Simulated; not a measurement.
## Electronic structure of Zr12S12Br (slab) in real space

```cif
data_structure
_symmetry_space_group_name_H-M 'P 1'
_symmetry_Int_Tables_number 1
_cell_length_a 7.3942
_cell_length_b 7.3942
_cell_length_c 24.2285
_cell_angle_alpha 90.000
_cell_angle_beta 90.000
_cell_angle_gamma 90.000
_cell_volume 1324.69
loop_
_atom_site_label
_atom_site_type_symbol
_atom_site_fract_x
_atom_site_fract_y
_atom_site_fract_z
_atom_site_occupancy
Zr1 Zr 0.25000 0.25000 0.35083 1
Zr2 Zr 0.25000 0.75000 0.35083 1
Zr3 Zr 0.75000 0.25000 0.35083 1
Zr4 Zr 0.75000 0.75000 0.35083 1
S1 S 0.50000 0.50000 0.35083 1
S2 S 0.50000 0.00000 0.35083 1
S3 S 0.00000 0.50000 0.35083 1
S4 S 0.00000 0.00000 0.35083 1
Zr5 Zr 0.50000 0.50000 0.46538 1
Zr6 Zr 0.50000 0.00000 0.45980 1
Zr7 Zr 0.00000 0.50000 0.45980 1
Zr8 Zr 0.00000 0.00000 0.45435 1
S5 S 0.75023 0.75023 0.45399 1
S6 S 0.75023 0.24977 0.45399 1
S7 S 0.24977 0.75023 0.45399 1
S8 S 0.24977 0.24977 0.45399 1
Zr9 Zr 0.73186 0.73186 0.55567 1
Zr10 Zr 0.73186 0.26814 0.55567 1
Zr11 Zr 0.26814 0.73186 0.55567 1
Zr12 Zr 0.26814 0.26814 0.55567 1
S9 S 0.00000 0.00000 0.56877 1
S10 S 0.00000 0.50000 0.57384 1
S11 S 0.50000 0.00000 0.57384 1
S12 S 0.50000 0.50000 0.57739 1
Br1 Br 0.50000 0.50000 0.69176 1
```

Relaxed with some atoms or directions held in place (force components of up to 1.9 eV/Å remain); computed without spin polarisation.

These are results of DFT PBE, scalar-relativistic, plane waves, PAW, not measurements.

The density is the valence pseudo-density of a PAW calculation; it isn't the true density close to the nuclei.

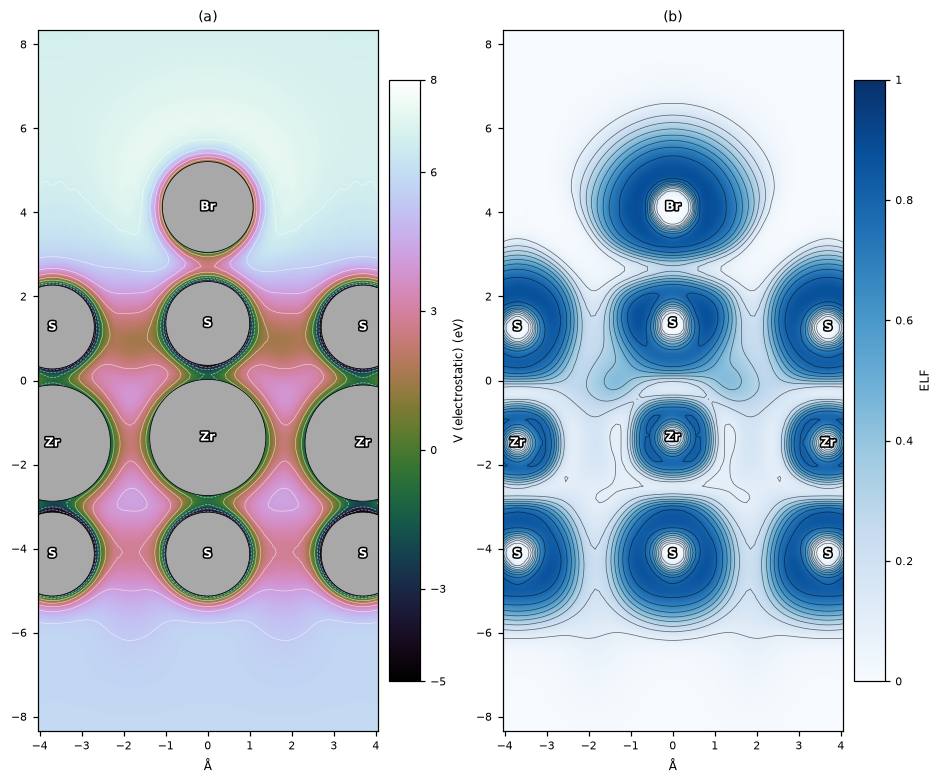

Figure 1. (a) electrostatic potential (local pseudopotential plus Hartree) felt by an electron; (b) ELF on the (100) plane of the calculation cell, a cut from vacuum to vacuum. Grey discs cover the atomic cores in the potential map.

What does the map show?

Atoms in the plane: S, Zr and Br. S–Br (2.77 Å): the ELF is about 0.30 at the midpoint. Zr–S (2.64 Å): the ELF peaks at about 0.85 in the valence shell of S, 0.8 Å from its nucleus, and is about 0.25 at the midpoint (no shared electron pair shows on this line). Zr–S (2.71 Å): the ELF peaks at about 0.80 in the valence shell of S, 0.8 Å from its nucleus, and is about 0.25 at the midpoint; no localised pair shows between them. Zr–S (2.76 Å): the ELF peaks at about 0.80 in the valence shell of S, 0.9 Å from its nucleus, and is about 0.25 at the midpoint; no shared electron pair shows on this line. The ELF also peaks beside Br, away from the bonds: lone-pair regions. The features right at Zr lie inside the PAW spheres, where the map follows smoothed inner orbitals and isn't to be read closely.

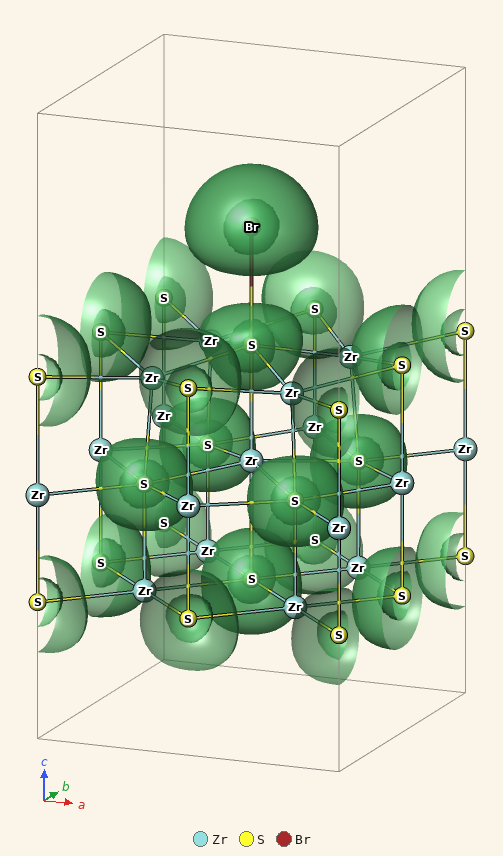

Figure 2. Isosurface of the electron localisation function at 0.7 (green), seen slightly off an axis. Core shells and regions of very low density are left out. Sticks mark near contacts.

Identify the bonds, lone pairs and shells in this picture.

The ELF exceeds this value in one region wrapped around Br (its valence shell) and twelve regions wrapped around S (the valence shell of each), counted in one cell of 25 atoms. Counts are for one cell; the picture repeats the cell along the surface. Profiles from the grid: Zr–S (2.47 Å): the ELF peaks at about 0.80 in the valence shell of S, 0.8 Å from its nucleus, and is about 0.25 at the midpoint; no localised pair shows between them.

Does the calculation give a band gap?

It is gapless in this calculation (a metal or semimetal).

Cost: the PBE relaxation behind this (25 atoms in its input) took 5.4 min (wall time) on 4 threads of Arm Neoverse V2, with a peak memory of 3.3 GiB. Command: `dft run input.yaml --threads 4 --pin off --max-ram 10240MiB --backend cpu --events-out ev --progress --plain --runs-dir out`. The host was shared, and the program was a development build.
